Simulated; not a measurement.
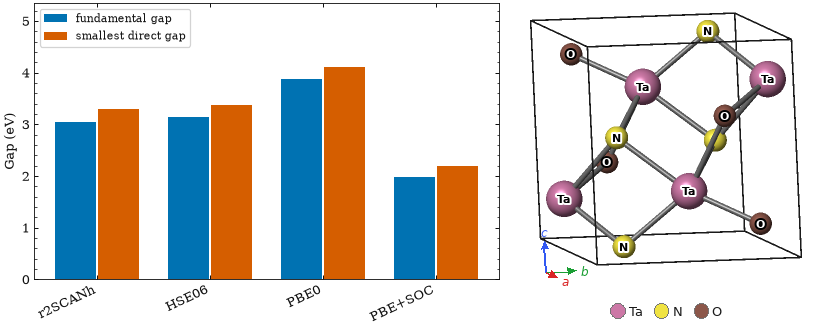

Gaps of TaNO, space group P2_1/c (No. 14), 12 atoms in the cell, at several levels of theory on one cell (plane waves and PAW; edges over the mesh and the special points).

> How does the gap depend on the level, and does its kind change?

In rising order: PBE+SOC 1.98 eV, r2SCANh 3.05 eV, HSE06 3.14 eV and PBE0 3.88 eV. It is indirect at every level.

Cost: 4 timed runs behind this (inputs of 12 atoms) took 25 s to 2 min of wall time each, on 4 threads of AMD EPYC 9R45 (Zen 5). The hosts were shared, so the times are rough. The program was a development build.
